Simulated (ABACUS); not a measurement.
Electronic-structure run, with input and output: InAs

- system: InAs (2 atoms in the cell)
- method: Kohn-Sham DFT of a periodic cell, SCAN, SG15 ONCV 1.2 PBE, no spin polarisation (ABACUS 3.10.1)

The structure derives from an entry of the Crystallography Open Database. It belongs to a series of runs on one base structure; here: bands on the converged density.

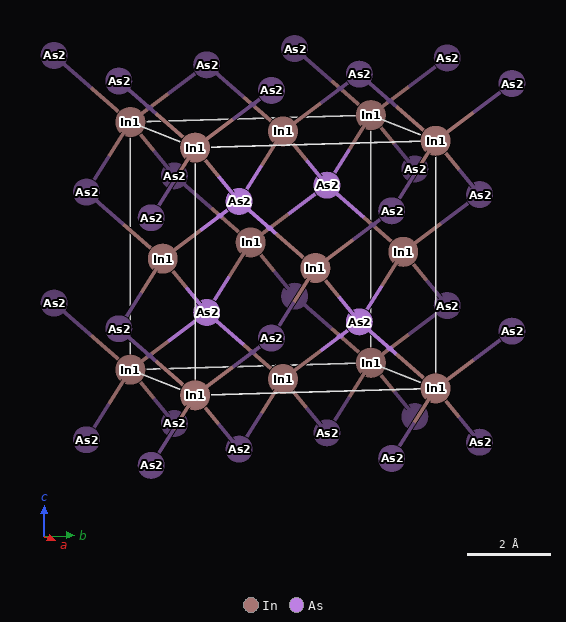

The input geometry (ball-and-stick view of the cell 4 times as large as that of the calculation, set on its symmetry axes, seen slightly off an axis; neighbours outside the cell are drawn fainter; atoms are numbered from 1 in the order of the input).

**The input**
```
INPUT_PARAMETERS
suffix              InAs
calculation         nscf
basis_type          pw
pseudo_dir          ./
symmetry            -1
dft_functional      scan
ecutwfc             97.0
pseudo_rcut         10
nspin               1
nbands              19
ks_solver           dav
smearing_method     fd
smearing_sigma      0.00367493
scf_thr             1e-08
scf_nmax            100
mixing_type         broyden
mixing_beta         0.7
mixing_tau          1
init_chg            file
pw_diag_thr         1e-07
out_band            1
kpar                4
```

**File STRU**
```
ATOMIC_SPECIES
In 114.8180 In_ONCV_PBE-1.2.upf
As 74.9216 As_ONCV_PBE-1.2.upf

LATTICE_CONSTANT
1.8897261246

LATTICE_VECTORS
0.0000000000 3.0180000000 3.0180000000
3.0180000000 0.0000000000 3.0180000000
3.0180000000 3.0180000000 0.0000000000

ATOMIC_POSITIONS
Direct

In
0.0
1
0.0000000000 0.0000000000 0.0000000000 1 1 1

As
0.0
1
0.7500000000 0.7500000000 0.7500000000 1 1 1
```

**File KPT**
```
K_POINTS
12
Line
0.00000000 0.00000000 0.00000000 10 // G
0.50000000 0.00000000 0.50000000 10 // X
0.50000000 0.25000000 0.75000000 10 // W
0.37500000 0.37500000 0.75000000 10 // K
0.00000000 0.00000000 0.00000000 10 // G
0.50000000 0.50000000 0.50000000 10 // L
0.62500000 0.25000000 0.62500000 10 // U
0.50000000 0.25000000 0.75000000 10 // W
0.50000000 0.50000000 0.50000000 10 // L
0.37500000 0.37500000 0.75000000 1 // K
0.62500000 0.25000000 0.62500000 10 // U
0.50000000 0.00000000 0.50000000 1 // X
```

Machine: 4 threads of AMD EPYC (Zen 5), 16 GiB of memory available, shared host.

Launched with:
```bash
OMP_NUM_THREADS=1 mpirun -np 4 abacus > log
```

**Log**
```
ABACUS v3.10.1

               Atomic-orbital Based Ab-initio Computation at UStc

 ------------------------------------------------------------------------------------

 READING GENERAL INFORMATION
                           global_out_dir = OUT.InAs/
                           global_in_card = INPUT
                               pseudo_dir = ./
                              orbital_dir =
                                    DSIZE = 4
                                    GSIZE = 1

 READING UNITCELL INFORMATION
                                    ntype = 2
                  lattice constant (Bohr) = 1.88973
              lattice constant (Angstrom) = 1

 READING ATOM TYPE 1
                               atom label = In
                      L=0, number of zeta = 1
                      L=1, number of zeta = 1
                      L=2, number of zeta = 1
             number of atom for this type = 1

 READING ATOM TYPE 2
                               atom label = As
                      L=0, number of zeta = 1
                      L=1, number of zeta = 1
                      L=2, number of zeta = 1
             number of atom for this type = 1

                        TOTAL ATOM NUMBER = 2
DIRECT COORDINATES
    atom                   x                   y                   z     mag                  vx                  vy                  vz
taud_In1            0.0000000000        0.0000000000        0.0000000000  0.0000        0.0000000000        0.0000000000        0.0000000000
taud_As1            0.7500000000        0.7500000000        0.7500000000  0.0000        0.0000000000        0.0000000000        0.0000000000

                          Volume (Bohr^3) = 371.009
                             Volume (A^3) = 54.9778

 Lattice vectors: (Cartesian coordinate: in unit of a_0)
                   +0              +3.018              +3.018
               +3.018                  +0              +3.018
               +3.018              +3.018                  +0
 Reciprocal vectors: (Cartesian coordinate: in unit of 2 pi/a_0)
            -0.165673           +0.165673           +0.165673
            +0.165673           -0.165673           +0.165673
            +0.165673           +0.165673           -0.165673
 The esolver type has been set to : ksdft_pw

                PAO radial cut off (Bohr) = 10

 Read in pseudopotential file is In_ONCV_PBE-1.2.upf
                     pseudopotential type = NC
          exchange-correlation functional = PBE
                 nonlocal core correction = 0
                        valence electrons = 13
                                     lmax = 2
                           number of zeta = 0
                     number of projectors = 6
                           L of projector = 0
                           L of projector = 0
                           L of projector = 1
                           L of projector = 1
                           L of projector = 2
                           L of projector = 2
 XC functional updated to : scan
          exchange-correlation functional = SCAN
                PAO radial cut off (Bohr) = 10

 Read in pseudopotential file is As_ONCV_PBE-1.2.upf
                     pseudopotential type = NC
          exchange-correlation functional = PBE
                 nonlocal core correction = 0
                        valence electrons = 5
                                     lmax = 2
                           number of zeta = 0
                     number of projectors = 6
                           L of projector = 0
                           L of projector = 0
                           L of projector = 1
                           L of projector = 1
                           L of projector = 2
                           L of projector = 2
 XC functional updated to : scan
          exchange-correlation functional = SCAN
     initial pseudo atomic orbital number = 0

 SETUP THE ELECTRONS NUMBER
            electron number of element In = 13
      total electron number of element In = 13
            electron number of element As = 5
      total electron number of element As = 5
            AUTOSET number of electrons:  = 18
                           occupied bands = 9
                                   NBANDS = 19
                                   NLOCAL = 18

%%%%%%%%%%%%%%%%%%%%%%%%%%%%%%%%%%%%%%%%%%%%%%%%%%%%%%%%%%%%%%%%%%%%%%%%%%%%%%%%%%%%%%%%%%%%%%%%%%%%%%%%%%
 Warning: the number of valence electrons in pseudopotential > 3 for In: [Kr] 4d10 5s2 5p1
 Pseudopotentials with additional electrons can yield (more) accurate outcomes, but may be less efficient.
 If you're confident that your chosen pseudopotential is appropriate, you can safely ignore this warning.
%%%%%%%%%%%%%%%%%%%%%%%%%%%%%%%%%%%%%%%%%%%%%%%%%%%%%%%%%%%%%%%%%%%%%%%%%%%%%%%%%%%%%%%%%%%%%%%%%%%%%%%%%%

 SETUP THE PLANE WAVE BASIS
 energy cutoff for charge/potential (unit:Ry) = 388
            fft grid for charge/potential = [ 54, 54, 54 ]
                        fft grid division = [ 1, 1, 1 ]
        big fft grid for charge/potential = [ 54, 54, 54 ]
                                     nbxx = 157464
                                     nrxx = 157464

 SETUP PLANE WAVES FOR CHARGE/POTENTIAL
                    number of plane waves = 47831
                         number of sticks = 1735

 PARALLEL PW FOR CHARGE/POTENTIAL
     PROC   COLUMNS(POT)             PW
        1           1735          47831
 --------------- sum -------------------
        1           1735          47831
                            number of |g| = 428
                                  max |g| = 34.9955
                                  min |g| = 0

----------- Double Check Mixing Parameters Begin ------------
mixing_type: broyden
mixing_beta: 0.7
mixing_gg0: 1
mixing_gg0_min: 0.1
mixing_ndim: 8
----------- Double Check Mixing Parameters End ------------

 SETUP K-POINTS
                                    nspin = 1
                                   nkstot = 102
K-POINTS DIRECT COORDINATES
 KPOINTS    DIRECT_X    DIRECT_Y    DIRECT_Z  WEIGHT
       1  0.00000000  0.00000000  0.00000000  1.0000
       2  0.05000000  0.00000000  0.05000000  1.0000
       3  0.10000000  0.00000000  0.10000000  1.0000
       4  0.15000000  0.00000000  0.15000000  1.0000
       5  0.20000000  0.00000000  0.20000000  1.0000
       6  0.25000000  0.00000000  0.25000000  1.0000
       7  0.30000000  0.00000000  0.30000000  1.0000
       8  0.35000000  0.00000000  0.35000000  1.0000
       9  0.40000000  0.00000000  0.40000000  1.0000
      10  0.45000000  0.00000000  0.45000000  1.0000
      11  0.50000000  0.00000000  0.50000000  1.0000
      12  0.50000000  0.02500000  0.52500000  1.0000
      13  0.50000000  0.05000000  0.55000000  1.0000
      14  0.50000000  0.07500000  0.57500000  1.0000
      15  0.50000000  0.10000000  0.60000000  1.0000
      16  0.50000000  0.12500000  0.62500000  1.0000
      17  0.50000000  0.15000000  0.65000000  1.0000
      18  0.50000000  0.17500000  0.67500000  1.0000
      19  0.50000000  0.20000000  0.70000000  1.0000
      20  0.50000000  0.22500000  0.72500000  1.0000
      21  0.50000000  0.25000000  0.75000000  1.0000
      22  0.48750000  0.26250000  0.75000000  1.0000
      23  0.47500000  0.27500000  0.75000000  1.0000
      24  0.46250000  0.28750000  0.75000000  1.0000
      25  0.45000000  0.30000000  0.75000000  1.0000
      26  0.43750000  0.31250000  0.75000000  1.0000
      27  0.42500000  0.32500000  0.75000000  1.0000
      28  0.41250000  0.33750000  0.75000000  1.0000
      29  0.40000000  0.35000000  0.75000000  1.0000
      30  0.38750000  0.36250000  0.75000000  1.0000
[... 72 further k points ...]

           k-point number in this process = 26
       minimum distributed K point number = 25

[... K-POINTS CARTESIAN COORDINATES: 26 rows ...]

[... K-POINTS DIRECT COORDINATES: 26 rows ...]

 SETUP PLANE WAVES FOR WAVE FUNCTIONS
     energy cutoff for wavefunc (unit:Ry) = 97
              fft grid for wave functions = [ 54, 54, 54 ]
                    number of plane waves = 7239
                         number of sticks = 499

 PARALLEL PW FOR WAVE FUNCTIONS
     PROC   COLUMNS(POT)             PW
        1            499           7239
 --------------- sum -------------------
        1            499           7239

 SETUP NONLOCAL PSEUDOPOTENTIALS IN PLANE WAVE BASIS
 In non-local projectors:
 projector 1 L=0
 projector 2 L=0
 projector 3 L=1
 projector 4 L=1
 projector 5 L=2
 projector 6 L=2
 As non-local projectors:
 projector 1 L=0
 projector 2 L=0
 projector 3 L=1
 projector 4 L=1
 projector 5 L=2
 projector 6 L=2
      TOTAL NUMBER OF NONLOCAL PROJECTORS = 36

 Init Non-Local PseudoPotential table :
 Init Non-Local-Pseudopotential done.

                                     npwx = 6008

 -------------------------------------------
 NONSELF-CONSISTENT
 -------------------------------------------
                                 init_chg = file
 try to read charge from file
 Read in the charge density: OUT.InAs//InAs-CHARGE-DENSITY.restart
 try to read kinetic energy density from file
 Read in the kinetic energy density: OUT.InAs//InAs-TAU-DENSITY.restart

 PW ALGORITHM --------------- ION=   1  ELEC=   1--------------------------------

 k(1/102) Iter steps (avg)=13 threshold=1e-07

 k(2/102) Iter steps (avg)=14 threshold=1e-07

 k(3/102) Iter steps (avg)=14 threshold=1e-07

 k(4/102) Iter steps (avg)=13 threshold=1e-07

 k(5/102) Iter steps (avg)=13 threshold=1e-07
 k(6/102) Iter steps (avg)=14 threshold=1e-07
 k(7/102) Iter steps (avg)=16 threshold=1e-07
 k(8/102) Iter steps (avg)=20 threshold=1e-07
 k(9/102) Iter steps (avg)=20 threshold=1e-07
 k(10/102) Iter steps (avg)=19 threshold=1e-07
 k(11/102) Iter steps (avg)=17 threshold=1e-07
 k(12/102) Iter steps (avg)=17 threshold=1e-07
 k(13/102) Iter steps (avg)=20 threshold=1e-07
 k(14/102) Iter steps (avg)=22 threshold=1e-07
 k(15/102) Iter steps (avg)=21 threshold=1e-07
 k(16/102) Iter steps (avg)=20 threshold=1e-07
 k(17/102) Iter steps (avg)=21 threshold=1e-07
 k(18/102) Iter steps (avg)=19 threshold=1e-07
 k(19/102) Iter steps (avg)=22 threshold=1e-07
 k(20/102) Iter steps (avg)=22 threshold=1e-07

 k(21/102) Iter steps (avg)=20 threshold=1e-07
 k(22/102) Iter steps (avg)=19 threshold=1e-07
 k(23/102) Iter steps (avg)=19 threshold=1e-07
 k(24/102) Iter steps (avg)=18 threshold=1e-07
 k(25/102) Iter steps (avg)=19 threshold=1e-07
 k(26/102) Iter steps (avg)=19 threshold=1e-07
[... levels at 26 k points of this process ...]

 Density error is 0.00000000000
                          Error Threshold = 1.00000000000e-07
----------------------------------------------------------
     Energy           Rydberg                 eV
----------------------------------------------------------
 E_KohnSham     -116.6492877953      -1587.0949816585
 E_KS(sigma->0) -116.6490975735      -1587.0923935575
 E_Harris       -116.6492877953      -1587.0949816585
 E_band         -3.9839916353        -54.2049870245
 E_one_elec     -44.3757013707       -603.7623913878
 E_Hartree      31.3347132929        426.3306459801
 E_xc           -16.4887527725       -224.3409906194
 E_Ewald        -87.1191665014       -1185.3170694294
 E_entropy(-TS) -0.0003804437        -0.0051762021
 E_descf        0.0000000000         0.0000000000
 E_exx          0.0000000000         0.0000000000
 E_Fermi        0.5254478724         7.1490850665
----------------------------------------------------------

 charge density convergence is achieved
 final etot is -1587.0949817 eV
 EFERMI = 7.1490850665 eV

 STATE ENERGY(eV) AND OCCUPATIONS    NSPIN == 1
 1/26 kpoint (Cartesian) = 0.0000 0.0000 0.0000 (5961 pws)
       1       -7.03857      0.0196078
       2       -7.03857      0.0196078
       3       -7.03857      0.0196078
       4       -6.87393      0.0196078
       5       -6.87393      0.0196078
       6       -5.50618      0.0196078
       7        6.80716      0.0195869
       8        7.09025      0.0149870
       9        7.09025      0.0149870
      10        7.09025      0.0149870
      11        11.0457    2.80056e-36
      12        11.0457    2.80056e-36
      13        11.0457    2.80056e-36
      14        14.8685    1.74851e-69
      15        17.4014        0.00000
      16        17.4014        0.00000
      17        18.1652        0.00000
      18        18.1652        0.00000
      19        18.1652        0.00000

 2/26 kpoint (Cartesian) = 0.0000 0.016567 0.0000 (5977 pws)
       1       -7.05004      0.0196078
       2       -7.03613      0.0196078
       3       -7.03613      0.0196078
       4       -6.87483      0.0196078
       5       -6.87322      0.0196078
       6       -5.46394      0.0196078
       7        6.14133      0.0196078
       8        6.97802      0.0189875
       9        6.97802      0.0189875
      10        7.75386    1.09511e-07
      11        10.9071    4.47186e-35
      12        11.1978    1.33488e-37
      13        11.1978    1.33488e-37
      14        15.0887    2.13731e-71
      15        16.6718    3.79287e-85
      16        17.4307        0.00000
      17        18.2475        0.00000
      18        18.2475        0.00000
      19        18.6963        0.00000

 3/26 kpoint (Cartesian) = 0.0000 0.033135 0.0000 (5990 pws)
       1       -7.08088      0.0196078
       2       -7.02904      0.0196078
       3       -7.02904      0.0196078
       4       -6.87772      0.0196078
       5       -6.87116      0.0196078
       6       -5.34110      0.0196078
       7        5.36159      0.0196078
       8        6.68850      0.0196059
       9        6.68850      0.0196059
      10        8.51425    2.72132e-14
      11        10.5712    3.70317e-32
      12        11.6069    3.73684e-41
      13        11.6069    3.73684e-41
      14        15.5143    4.29280e-75
      15        15.8705    3.45855e-78
      16        17.5183        0.00000
      17        18.4943        0.00000
      18        18.4943        0.00000
      19        19.1804        0.00000

 4/26 kpoint (Cartesian) = 0.0000 0.049702 0.0000 (5998 pws)
       1       -7.12322      0.0196078
       2       -7.01787      0.0196078
       3       -7.01787      0.0196078
       4       -6.88273      0.0196078
       5       -6.86794      0.0196078
       6       -5.14695      0.0196078
       7        4.59260      0.0196078
       8        6.31000      0.0196078
       9        6.31000      0.0196078
      10        9.20200    2.89085e-20
      11        10.1682    1.17074e-28
      12        12.1839    3.63802e-46
      13        12.1839    3.63802e-46
      14        14.8442    2.83979e-69
      15        16.5557    3.87232e-84
      16        17.6634        0.00000
      17        18.9052        0.00000
      18        18.9052        0.00000
      19        19.5835        0.00000

 5/26 kpoint (Cartesian) = 0.0000 0.066269 0.0000 (6002 pws)
       1       -7.16949      0.0196078
       2       -7.00362      0.0196078
       3       -7.00362      0.0196078
       4       -6.88952      0.0196078
       5       -6.86389      0.0196078
       6       -4.89267      0.0196078
       7        3.84238      0.0196078
       8        5.91098      0.0196078
       9        5.91098      0.0196078
      10        9.67212    2.38593e-24
      11        9.82891    1.03696e-25
      12        12.8598    4.89335e-52
      13        12.8598    4.89335e-52
      14        14.3360    7.37826e-65
      15        17.5041        0.00000
      16        17.8638        0.00000
      17        19.4783        0.00000
      18        19.4783        0.00000
      19        20.0502        0.00000

 6/26 kpoint (Cartesian) = 0.0000 0.082836 0.0000 (5982 pws)
       1       -7.21420      0.0196078
       2       -6.98758      0.0196078
       3       -6.98758      0.0196078
       4       -6.89744      0.0196078
       5       -6.85938      0.0196078
       6       -4.59043      0.0196078
       7        3.11900      0.0196078
       8        5.53306      0.0196078
       9        5.53306      0.0196078
      10        9.41377    4.18411e-22
      11        9.98828    4.28020e-27
      12        13.5929    2.10030e-58
      13        13.5929    2.10030e-58
      14        14.2438    4.66570e-64
      15        18.1158        0.00000
      16        18.4961        0.00000
      17        20.2088        0.00000
      18        20.2088        0.00000
      19        20.6502        0.00000

[... levels at 20 further k points ...]

 --------------------------------------------
 !FINAL_ETOT_IS -1587.094981658539 eV
 --------------------------------------------

 Output bands in file: OUT.InAs/BANDS_1.dat
```

**Standard output**
```
ABACUS v3.10.1

               Atomic-orbital Based Ab-initio Computation at UStc

 dft_functional readin is: scan
 dft_functional in pseudopot file is: PBE
 Please make sure this is what you need
 dft_functional readin is: scan
 dft_functional in pseudopot file is: PBE
 Please make sure this is what you need

%%%%%%%%%%%%%%%%%%%%%%%%%%%%%%%%%%%%%%%%%%%%%%%%%%%%%%%%%%%%%%%%%%%%%%%%%%%%%%%%%%%%%%%%%%%%%%%%%%%%%%%%%
 Warning: the number of valence electrons in pseudopotential > 3 for In: [Kr] 4d10 5s2 5p1
 Pseudopotentials with additional electrons can yield (more) accurate outcomes, but may be less efficient.
 If you're confident that your chosen pseudopotential is appropriate, you can safely ignore this warning.
%%%%%%%%%%%%%%%%%%%%%%%%%%%%%%%%%%%%%%%%%%%%%%%%%%%%%%%%%%%%%%%%%%%%%%%%%%%%%%%%%%%%%%%%%%%%%%%%%%%%%%%%%

 UNIFORM GRID DIM        : 54 * 54 * 54
 UNIFORM GRID DIM(BIG)   : 54 * 54 * 54
 ---------------------------------------------------------
 ---------------------------------------------------------
 SPIN    KPOINTS         PROCESSORS  THREADS
 1       102             4           4
 ---------------------------------------------------------
 Use plane wave basis
 ---------------------------------------------------------
 ELEMENT NATOM       XC
 In      1
 As      1
 ---------------------------------------------------------
 Initial plane wave basis and FFT box
 ---------------------------------------------------------
 -------------------------------------------
 NONSELF-CONSISTENT :
 -------------------------------------------
 START CHARGE      : file
 ITER       ETOT/eV          EDIFF/eV         DRHO         DKIN     TIME/s
 DA1     -1.58709498e+03   0.00000000e+00   0.0000e+00   0.0000e+00  38.82
```

**Key numbers**

| quantity | value |
| --- | --- |
| outcome | converged |
| space group (tolerance 0.01 Å) | F-43m (216) |
| electrons treated | 18 |
| Fermi energy of the self-consistent step | 7.125 eV |
| wall time | 39 s (CPU time 2.6 min) |
| peak memory | 0.64 GiB |
